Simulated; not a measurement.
Structure data:

```
CELL_PARAMETERS angstrom
3.25627 0.00000 0.00000
-1.62814 2.82001 0.00000
0.00000 0.00000 7.70344
ATOMIC_POSITIONS crystal
Zn 0.00000 0.00000 0.75000
Zn 0.00000 0.00000 0.25000
O 0.33333 0.66667 0.25000
O 0.66667 0.33333 0.75000
```

Before looking at a picture, describe the arrangement of atoms.

The stoichiometry is ZnO. It takes space group P6_3/mmc (No. 194) on a primitive hexagonal lattice. In the cell are 2 Zn, 2 O, which makes 2 formula units. The Zn atoms are each bonded to three O in a trigonal planar arrangement at 1.88 Å. The coordination shell of O holds three Zn in a trigonal planar arrangement at 1.88 Å. The contacts within bonding distance build ZnO layers parallel to (001).

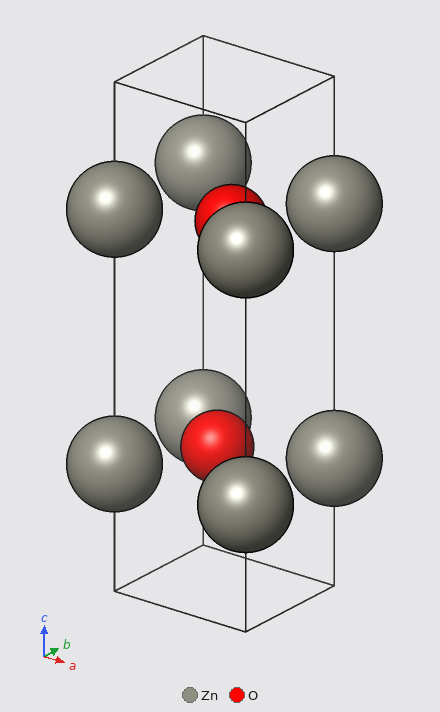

An orthographic spheres-only view of the structure, slightly off an axis. The frame is the conventional unit cell; atoms at its boundary are shown with their periodic copies. Colours: zinc grey, oxygen red.

The structure comes from a structure listed in the Materials Project. The cell was then strained or its atoms displaced on purpose. An electronic-structure calculation with the program was run on it.

Cost: the PBEsol single point behind this (4 atoms in its input) took 2.1 s (wall time) on one thread (processor not recorded). The program was a development build.
